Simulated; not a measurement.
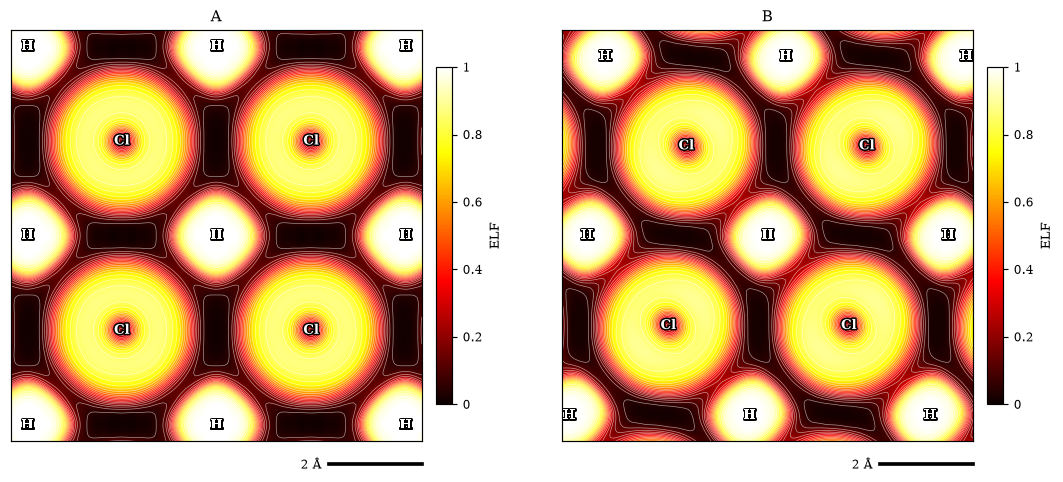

HCl. The electron localisation function of two cells that differ in size and shape, on the (101) plane of each (indices in the axes of the calculation cell), at one length scale and on one colour scale; one has 19.4 and the other 23.7 Å³ an atom.

Level of theory: DFT r2SCAN, scalar-relativistic, plane waves, PAW.

Core electrons are frozen (PAW), and the valence fields are smoothed inside the atomic spheres.

The larger cell:

```cif
data_structure
_symmetry_space_group_name_H-M 'P 1'
_symmetry_Int_Tables_number 1
_cell_length_a 4.0650
_cell_length_b 4.0650
_cell_length_c 4.0650
_cell_angle_alpha 60.000
_cell_angle_beta 60.000
_cell_angle_gamma 60.000
_cell_volume 47.50
loop_
_atom_site_label
_atom_site_type_symbol
_atom_site_fract_x
_atom_site_fract_y
_atom_site_fract_z
_atom_site_occupancy
H1 H 0.00000 0.00000 0.00000 1
Cl1 Cl 0.50000 0.50000 0.50000 1
```

The smaller cell: a = 3.876 Å, b = 3.876 Å, c = 3.678 Å, α = 61.68°, β = 61.68°, γ = 56.64°.

Question: Which is the denser cell? Describe the effect of the change.

Answer: Panel B is the smaller cell, by 18 % in volume. From the larger cell to the smaller, the shortest Cl–H contact goes from 2.87 to 2.60 Å, and the density at its midpoint from 0.11 to 0.19 e/Å³, the ELF there from 0.50 to 0.60; the pressure goes from −9 to −10 GPa.

Of two timed runs behind this (r2SCAN single point; inputs of 2 atoms), the shorter took 10 s of wall time and the longer 19 s, on one thread of Arm Neoverse V1. Launch command: `dft run input.yaml --threads 1 --pin off --max-ram 2560MiB --backend cpu --events-out ev --progress --plain --runs-dir out`. The hosts were shared with other jobs. The program was a development build.
